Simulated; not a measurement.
System: WSe₂, space group P6_3/mmc (No. 194).

Starting cell:
```
CELL_PARAMETERS angstrom
3.27903 0.00000 0.00000
-1.63951 2.83972 0.00000
0.00000 0.00000 12.78861
ATOMIC_POSITIONS crystal
W 0.33333 0.66667 0.25000
W 0.66667 0.33333 0.75000
Se 0.33333 0.66667 0.61829
Se 0.66667 0.33333 0.11829
Se 0.33333 0.66667 0.88171
Se 0.66667 0.33333 0.38171
```

Method: one atom of a crystal moved along a line, all else fixed, by plane-wave density functional theory with PAW datasets, free energies less that of the undisturbed cell; scalar-relativistic. Level: PBE with D3(BJ), no spin polarisation.

wave cutoff 420 eV; k mesh 12×12×2; occupations Gaussian; smearing width 0.05 eV; k shift (0, 0, 0) (mesh steps); start relaxed; moved atom 3; direction (0.7071, 0.7071, 0) (Cartesian unit vector).

What does the calculation give for the energy change and force along the direction (sum over moved atoms) against displacement? The displacement takes the values −0.45, −0.15, 0.00, 0.30 Å.

The energy rises on both sides of the starting structure, which is therefore the lowest of these points. The energy change is 1.00 eV/cell at displacement −0.45 Å and 0.36 eV/cell at 0.30 Å; the lowest computed point is at displacement 0.00 Å (0.00 eV/cell). The force along the direction (sum over moved atoms) falls from 4.61 eV/Å at displacement −0.45 Å to −2.26 eV/Å at 0.30 Å, and changes sign near 0.00 Å.

| displacement (Å) | energy change (eV/cell) | force along the direction (sum over moved atoms) (eV/Å) |
| --- | --- | --- |
| −0.45 | 1.00 | 4.61 |
| −0.15 | 0.10 | 1.43 |
| 0.00 | 0.00 | 0.00 |
| 0.30 | 0.36 | −2.26 |

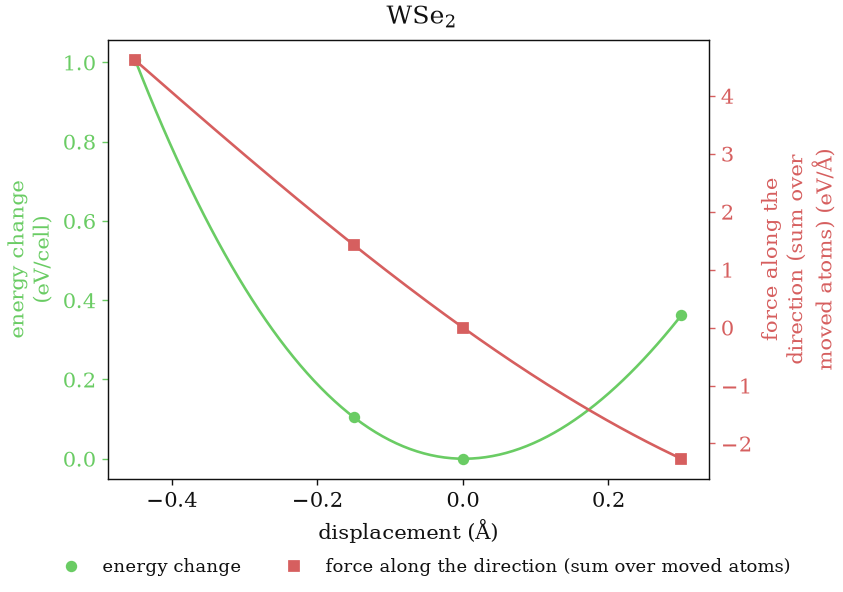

Run times: 4 of the runs behind this (PBE+D3(BJ) single point; inputs of 6 atoms) needed 11 to 92 s of wall time each, on 1 to 2 threads of Arm Neoverse V1 or Intel Xeon at 2.7 GHz. Launch command of the longest: `dft run input.yaml --threads 1 --pin off --max-ram 2560MiB --backend cpu --events-out ev --progress --plain --runs-dir out`. The hosts were shared, and the program was a development build.
